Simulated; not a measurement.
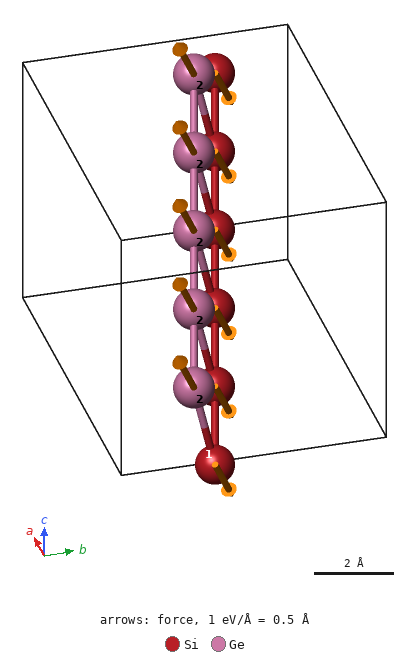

Starting geometry of a wire of composition SiGe with the computed forces as orange arrows. Style: ball-and-stick. Shown: the 3 repeat of the cell, with the vacuum cut short, from a free direction.

Case: strip chain of atoms.

Theory: DFT PBE, scalar-relativistic, plane waves, PAW.

Input file:
```yaml
crystal:
  lattice:
    - [11.0, 0.0, 0.0]
    - [0.0, 9.3, 0.0]
    - [0.0, 0.0, 2.3126002337]
  atoms:
    - { symbol: Si, position: [0.4107487045, 0.5, 0.0], spin: 0.5 }
    - { symbol: Ge, position: [0.5892512955, 0.5, 0.5], spin: 0.5 }
basis:
  ecutwfc: 420
kpoints:
  mp_grid: { grid: [1, 1, 28] }
hamiltonian:
  xc: pbe
scf:
  occupations: { method: gaussian, width: 0.05 }
output:
  forces: true
  stress: true
  eigenvalues: true
  populations: true
  write_density: true
  write_potential: true
  elf: true
  volumetric_format: npy
magnetization:
  spin_polarized: true
relax:
  adjacent_minimum: "off"
  f_tol: 0.01
  max_steps: 45
  cell: { fix: [a, b, alpha, beta, gamma], stress_tol: 0.03 }
```

Launched with:
```bash
dft run input.yaml --threads 2 --pin off --max-ram 5120MiB --backend cpu --events-out ev --progress --plain --runs-dir out
```

Is this structure relaxed? If not, where do the atoms go?

Answer. It isn't relaxed: the largest force vector, on Ge atoms, is 3.30 eV/Å. The atoms end up moving mostly along the starting forces (cosine between the two patterns 1.00). The largest moves relative to the layer's centre, 0.094 Å, are those of Si1 and Ge2. Largest moves by element: Si 0.094 Å, Ge 0.094 Å. Along the periodic axis the drawn cell goes c 6.938 → 7.806 Å (+12.5 %). Among the contacts that change: Si1–Si1 2.313 → 2.602 Å, Ge2–Ge2 2.313 → 2.602 Å, Si1–Ge2 2.279 → 2.514 Å. The energy falls by 0.762 eV per cell of the calculation in 8 accepted moves (10 points after the start). Largest force component: 3.3 eV/Å at the start, 0.00014 eV/Å at the end. At 2 points the geometry stayed and the basis and grid were re-selected for the new cell (energy shift of 3.7 meV per cell of the calculation at most each time). The program noted that the starting moments weren't kept.

Limits of the set-up: the k-point mesh may be coarse for a cell with partly filled bands.

The PBE cell relaxation behind this (2 atoms in its input) needed 1.9 min of wall time on 2 threads of Arm Neoverse V1, with a peak memory of 0.52 GiB. The host was shared with other jobs. The program was a development build.
